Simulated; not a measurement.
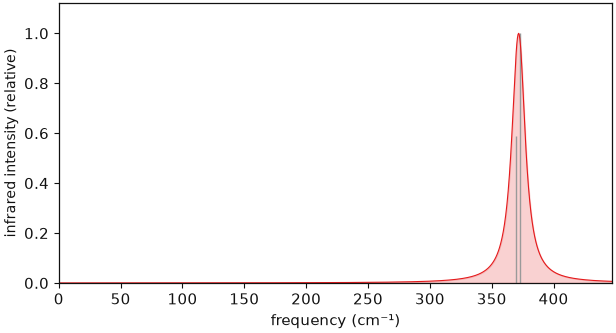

The picture above shows the infrared spectrum of the zone-centre phonons for AlAs, space group P6_3mc (No. 186). Lines are broadened by Lorentzians of 12 cm⁻¹ full width; the spectrum is scaled to its strongest line. These are zero-field (TO) frequencies; inactive modes don't show.

Structure:
```
CELL_PARAMETERS angstrom
3.92176 0.00000 0.00000
-1.96088 3.39634 0.00000
0.00000 0.00000 6.45218
ATOMIC_POSITIONS crystal
Al 0.33333 0.66667 0.00091
Al 0.66667 0.33333 0.50091
As 0.33333 0.66667 0.37509
As 0.66667 0.33333 0.87509
```

Calculation: infrared-active and silent optical phonons at the zone centre of an insulator with atoms at rest in the given cell, intensity summed over the level, zero macroscopic field, imaginary frequencies are negative; PAW. Level: LDA, no spin polarisation.

wave cutoff 420 eV; k mesh 12×12×4; occupations fixed; pressure 3 GPa.

Which are the strongest infrared lines?

Answer. The strongest infrared line is at 372.7 cm⁻¹, followed by 369.9 (59 % of it).

Caveats: response not fully shown to be converged on the k mesh.

Run time: the LDA phonon run behind this took 6.2 min of wall time on one thread of Arm Neoverse V1, with a peak memory of 1.5 GiB. Launch command: `dft run input.yaml --threads 1 --pin off --max-ram 3072MiB --backend cpu --events-out ev --progress --plain --runs-dir out`. The host was shared, and the program was a development build.
